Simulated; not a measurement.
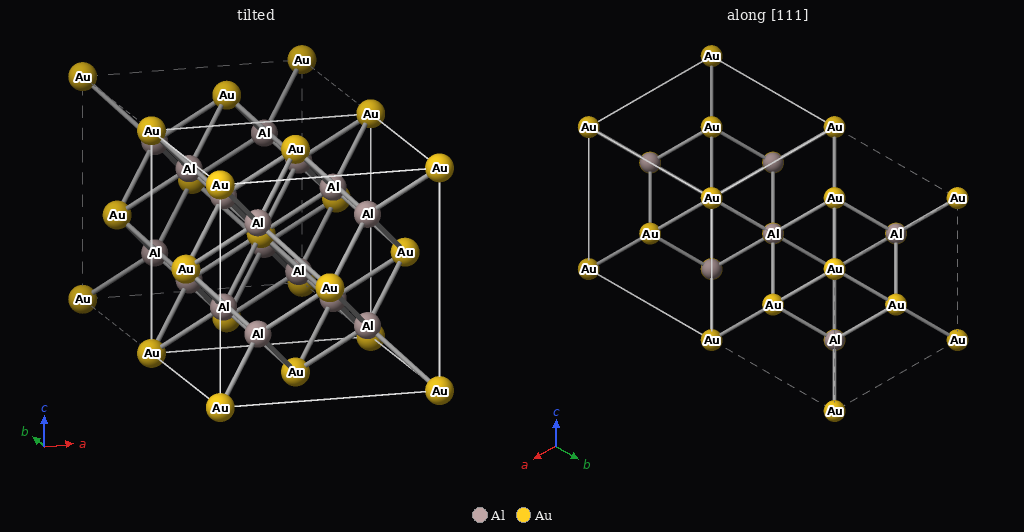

The crystal in a ball-and-stick representation, seen slightly off an axis and along [111]. The drawing covers 1×2×1 cells, and the solid lines enclose one conventional unit cell.

Describe the crystal.

- The stoichiometry is Al$_{2}$Au.
- It belongs to space group Fm-3m (No. 225) and has a face-centred cubic lattice.
- In terms of structure types, this is fluorite (CaF₂ type).
- The cell holds 12 atoms (8 Al, 4 Au), Z = 4.
- The neighbours of Al are four Au in a tetrahedral arrangement. Au is surrounded by eight Al in a cubic arrangement.
- The bonds build a three-dimensional framework.

Its origin is a structure as deposited in the Crystallography Open Database. Earlier steps of the study may have refined or changed the cell and positions. It was the input of a calculation with the program.

Run time: the PBE single point behind this (3 atoms in its input) needed 3.7 s on one thread of Intel Xeon Platinum 8375C (Ice Lake). The host was shared, so the time is rough. The program was a development build.
